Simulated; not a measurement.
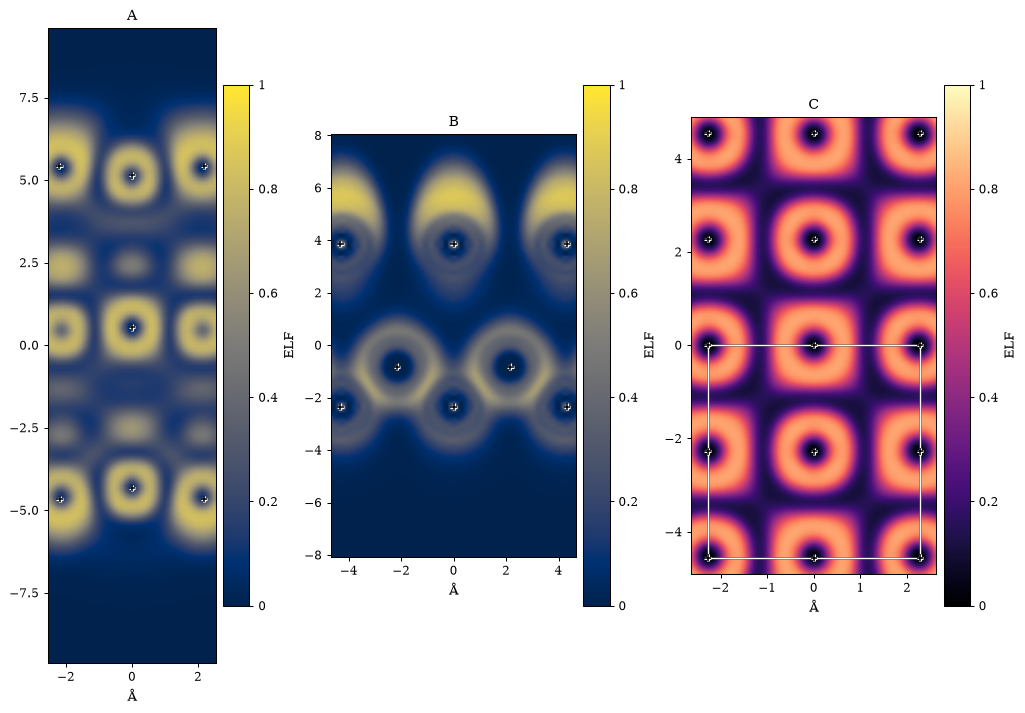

The ELF of 3 systems, each on a plane through atoms (crosses mark nuclei in the plane).

Method: DFT PBEsol, scalar-relativistic, plane waves, PAW.

System 1: GaSb (slab), the (100) plane of the calculation cell, a cut from vacuum to vacuum. Relaxed with some atoms or directions held in place (force components of up to 0.3 eV/Å remain).

```xyz
6
Lattice="4.3213 0.0000 0.0000 0.0000 4.3213 0.0000 0.0000 0.0000 24.6390" Properties=species:S:1:pos:R:3 pbc="T T T"
Sb    0.0000    2.1606    8.5000
Ga    2.1606    2.1606   10.0278
Sb    2.1606    0.0000   11.5557
Ga    0.0000    0.0000   13.0661
Sb    0.0000    2.1606   14.6154
Ga    2.1606    2.1606   16.2361
```

System 2: NbN (slab), the (010) plane of the calculation cell, a cut from vacuum to vacuum. 

```yaml
crystal:
  lattice:
    - [4.38050, 0.00000, 0.00000]
    - [-2.19025, 4.89754, 0.00000]
    - [0.00000, 0.00000, 25.77460]
  atoms:
    - { symbol: Nb, position: [0.20309, 0.40581, 0.30052] }
    - { symbol: N, position: [0.70435, 0.40723, 0.28969] }
    - { symbol: Nb, position: [0.88452, 0.76790, 0.33204] }
    - { symbol: N, position: [0.40298, 0.80514, 0.31959] }
    - { symbol: Nb, position: [0.57981, 0.16115, 0.35970] }
    - { symbol: N, position: [0.09098, 0.18440, 0.36832] }
    - { symbol: Nb, position: [0.29999, 0.60032, 0.40067] }
    - { symbol: N, position: [0.79541, 0.59156, 0.40602] }
    - { symbol: Nb, position: [0.00052, 0.00194, 0.44694] }
    - { symbol: N, position: [0.49551, 0.99191, 0.43833] }
    - { symbol: Nb, position: [0.68446, 0.37107, 0.48212] }
    - { symbol: N, position: [0.21035, 0.42290, 0.47906] }
    - { symbol: Nb, position: [0.41554, 0.82893, 0.51788] }
    - { symbol: N, position: [0.88965, 0.77710, 0.52094] }
    - { symbol: Nb, position: [0.09947, 0.19806, 0.55306] }
    - { symbol: N, position: [0.60448, 0.20809, 0.56167] }
    - { symbol: Nb, position: [0.80001, 0.59968, 0.59933] }
    - { symbol: N, position: [0.30459, 0.60844, 0.59398] }
    - { symbol: Nb, position: [0.52019, 0.03885, 0.64030] }
    - { symbol: N, position: [0.00902, 0.01560, 0.63168] }
    - { symbol: Nb, position: [0.21548, 0.43210, 0.66796] }
    - { symbol: N, position: [0.69702, 0.39486, 0.68041] }
    - { symbol: Nb, position: [0.89691, 0.79419, 0.69948] }
    - { symbol: N, position: [0.39566, 0.79277, 0.71031] }
```

System 3: ZrN, the (001) plane of the conventional cell. Space group Fm-3m; computed without spin polarisation.

Which map belongs to which system?

Panel A is system 2, NbN: the plane holds Nb and N. Panel B is system 1, GaSb: the plane holds Ga and Sb. Ga–Sb (2.65 Å): the ELF peaks at about 0.70 between the atoms. Panel C is system 3, ZrN: the plane holds Zr and N. Zr–N (2.28 Å): the ELF peaks at about 0.80 in the valence shell of N, 0.7 Å from its nucleus, and drops to about 0.15 between the two atoms (no shared electron pair shows on this line).

Wall-clock times: PBEsol cell relaxation (2 atoms), 6.5 s on one thread; PBEsol relaxation (2 runs, 6 to 24 atoms), 3 to 11 min each on 2 threads. They ran on AMD EPYC 9R45 (Zen 5) or Intel Xeon at 2.5 GHz (Skylake/Cascade Lake). Launch command of the longest: `dft run input.yaml --threads 2 --pin off --max-ram 5120MiB --backend cpu --events-out ev --progress --plain --runs-dir out`. The times give a sense of scale, and aren't a controlled comparison. The hosts were shared, and the program was a development build.
